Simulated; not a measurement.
## Electronic structure of Sc$_{3}$CoC$_{4}$ in real space

```
Sc Co C
1.0
     3.40107    0.00000    0.00000
     0.00000    4.28842    0.00000
     0.00000    0.00000   11.82598
Sc Co C
6 2 8
Direct
  0.00000 0.50000 0.00000
  0.50000 0.00000 0.50000
  0.50000 0.50000 0.31157
  0.00000 0.00000 0.81157
  0.00000 0.00000 0.18843
  0.50000 0.50000 0.68843
  0.50000 0.00000 0.00000
  0.00000 0.50000 0.50000
  0.50000 0.33090 0.12264
  0.00000 0.83090 0.62264
  0.50000 0.66910 0.12264
  0.00000 0.16910 0.62264
  0.00000 0.16910 0.37736
  0.50000 0.66910 0.87736
  0.00000 0.83090 0.37736
  0.50000 0.33090 0.87736
```

Space group Immm; computed without spin polarisation.

Method: DFT PBEsol, scalar-relativistic, plane waves, PAW.

Core electrons are frozen (PAW), and the valence fields are smoothed inside the atomic spheres.

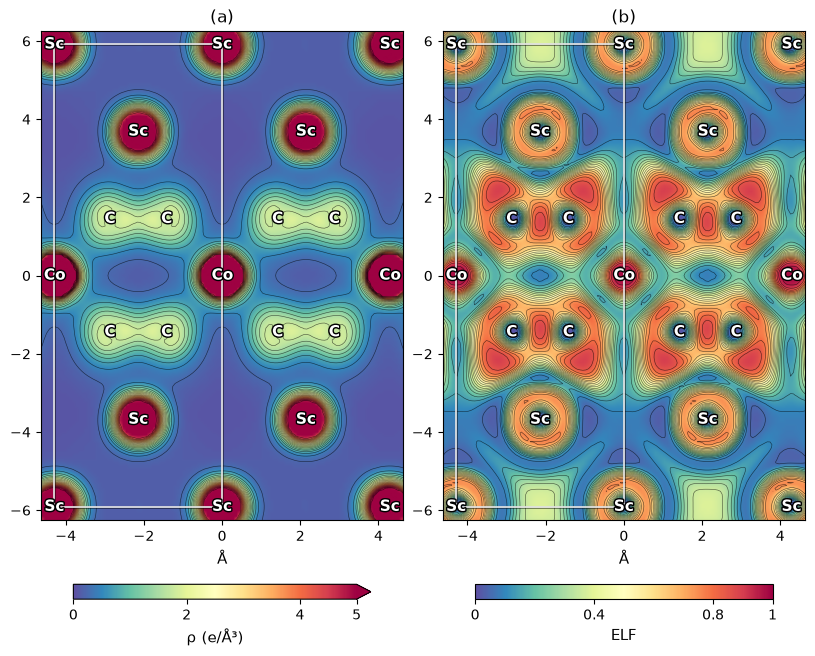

Figure 1. (a) valence charge density (pseudo); (b) ELF on the (100) plane of the conventional cell.

Q: What do the fields say about this system?

A: The plane passes through Sc, Co and C nuclei. C–C (1.45 Å): ρ is about 1.8 e/Å³ halfway; the ELF peaks at about 0.90 between the atoms. Co–C (2.03 Å): the density is about 0.65 e/Å³ at the midpoint; the ELF peaks at about 0.80 in the valence shell of C, 0.7 Å from its nucleus, and is about 0.30 at the midpoint. Sc–C (2.35 Å): ρ is about 0.34 e/Å³ halfway; the ELF peaks at about 0.75 in the valence shell of C, 0.7 Å from its nucleus, and is about 0.15 at the midpoint. Between the atoms the lowest density in this plane is 0.06 e/Å³. The features right at Sc and Co lie inside the PAW spheres, where the map follows smoothed inner orbitals and isn't to be read closely.

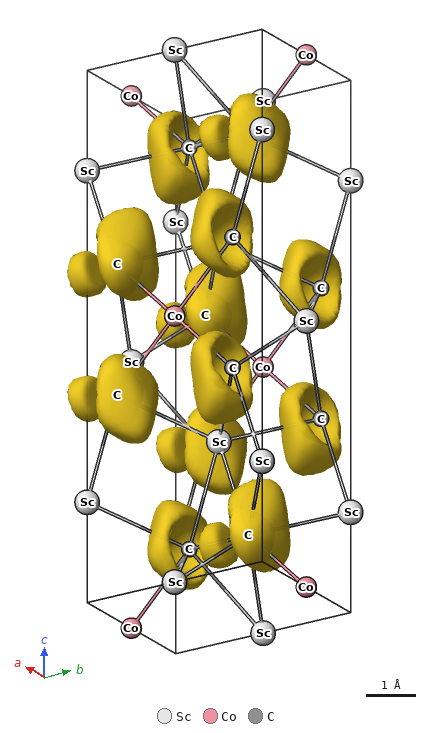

Figure 2. Isosurface of the ELF at 0.75 (yellow), seen at an oblique angle. Only the valence region is drawn (cores and ρ < 0.01 e/Å³ removed). Sticks mark near contacts.

Q: Identify the bonds, lone pairs and shells in this picture.

A: At this value the surface marks out four regions between bonded C–C atoms and eight regions wrapped around C (the valence shell of each), counted in one cell of 16 atoms. Regions shared between cells count once.

Q: Metal or insulator at this level of theory?

A: It has no gap at the Fermi level in this calculation.

Time and hardware: a run of the PBEsol cell relaxation behind this (8 atoms in its input) took 14 min of wall time on 2 threads of Intel Xeon Platinum 8259CL (Skylake/Cascade Lake), with a peak memory of 1.4 GiB. Launch command: `dft run input.yaml --threads 2 --pin off --max-ram 5120MiB --backend cpu --events-out ev --progress --plain --runs-dir out`. The host was shared, and the program was a development build.
